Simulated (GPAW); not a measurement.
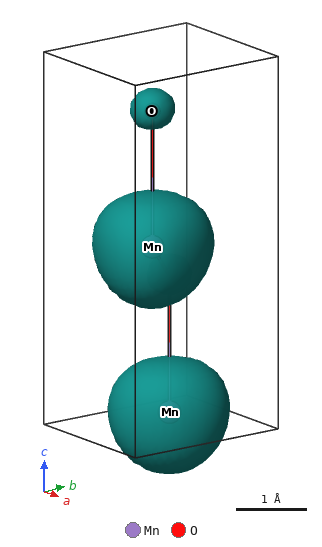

Figure. MnO. Isosurface of the spin density (up minus down) at +0.3 e/Å³ (teal), seen slightly off an axis. Sticks mark near contacts.

Space group P6₃mc; not relaxed (largest force 0.7 eV/Å); computed pressure about 8 GPa in this cell; spin-polarised.

Method: Kohn-Sham DFT of a periodic cell, PBE, GPAW PAW data sets (gpaw-data 1.2.1) in GPAW 26.7.0.

Q: Where is the spin, and how is it ordered?

A: The largest spin moments sit on Mn: +4.3 μB (×2) in one cell of 4 atoms, with smaller moments on other sites: O (up to +0.17 μB): parallel main moments (a ferromagnetic arrangement) in this solution. The cell of the calculation (4 atoms) carries 10.0 μB of net spin moment.

Cost: the PBE single point behind this (4 atoms in its input) took 3.5 min of wall time on one thread of Arm Neoverse V2. The host was shared with other jobs.
